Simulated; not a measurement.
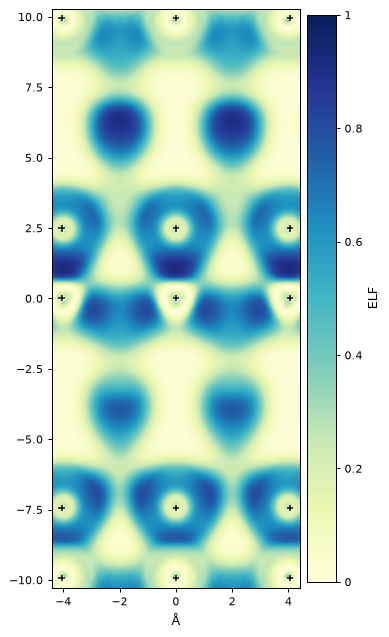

The ELF on a plane through atoms (crosses mark nuclei in the plane).

Level of theory: DFT PBE, scalar-relativistic, plane waves, PAW.

Candidates:
A. AlGaAs$_{2}$, a = 4.06 Å, b = 4.06 Å, c = 19.87 Å, α = 90.00°, β = 90.00°, γ = 120.00°. Space group R3m; a structure from a database of computed crystals, not necessarily the ambient phase.
B. Ni$_{3}$Ge, a = 3.58 Å, b = 3.58 Å, c = 3.58 Å, α = 90.00°, β = 90.00°, γ = 90.00°. Space group Pm-3m; a structure from a database of computed crystals, not necessarily the ambient phase; computed without spin polarisation.

Q: Which system is this?

A: Candidate A: AlGaAs$_{2}$ on the (100) plane of the conventional cell, which holds Al, Ga and As. Al–As (2.48 Å): the ELF peaks at about 0.90 between the atoms, as expected for a shared electron pair. Ga–As (2.49 Å): the ELF peaks at about 0.80 between the atoms (a covalent bond).

Of two timed runs behind this (PBE cell relaxation; inputs of 4 atoms), the shorter needed 36 s of wall time and the longer 58 s, on 1 to 4 threads of Arm Neoverse V1 or Arm Neoverse V2. The hosts were shared, so the times are rough. The program was a development build.
